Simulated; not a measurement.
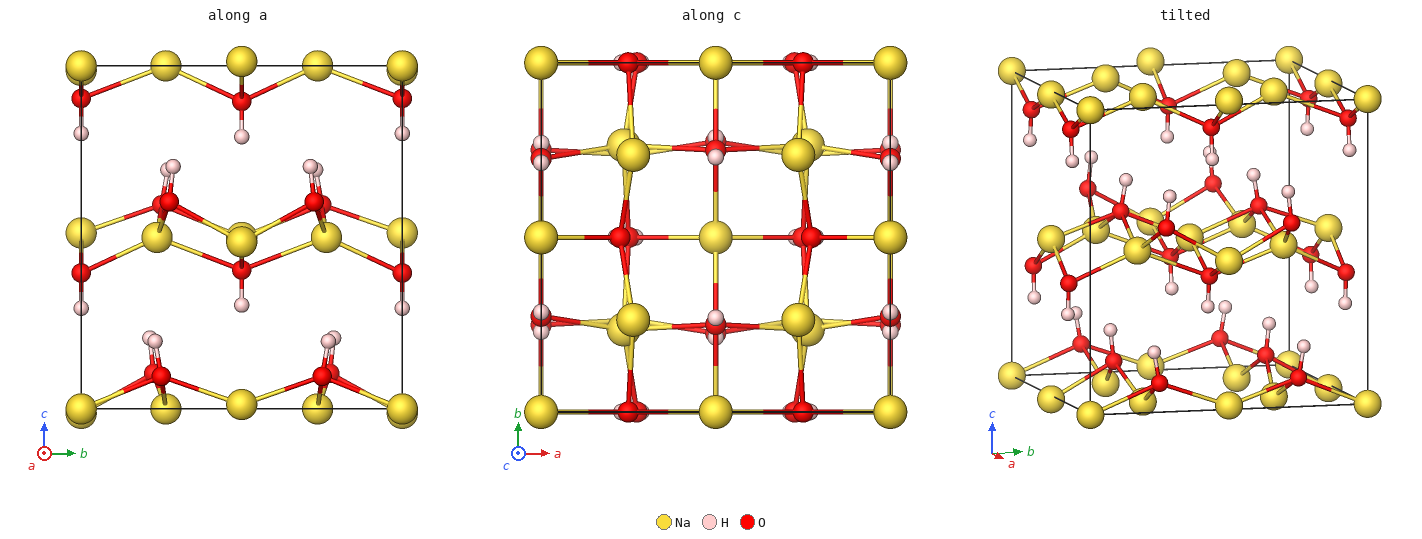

Ball-and-stick drawing of the structure, looking along the a axis, along the c axis and slightly off an axis. The wireframe shows the conventional unit cell.

Edges and angles: a = 8.742 Å, b = 8.742 Å, c = 9.340 Å, α = 90.00°, β = 90.00°, γ = 90.00°.

The composition is Na7H8O8.

To which lattice type does it belong?

Answer. Body-centred tetragonal.

Which atoms are bonded to Na?

Answer. Four O at about 2.3 to 2.5 Å.

What lies around H?

Answer. Each H has one O at about 1.0 Å.

In how many dimensions do the bonds extend?

Answer. The contacts within bonding distance build Na7H8O8 layers parallel to (001).

Its origin is a structure listed in the Materials Project. Later steps of the study changed the cell or its atoms. The atoms were relaxed in a fixed cell with DFT PBE, scalar-relativistic, plane waves, PAW.

Cost: the PBE relaxation behind this (23 atoms in its input) took 2.9 min on 4 threads of Arm Neoverse N1. The host was shared with other jobs. The program was a development build.
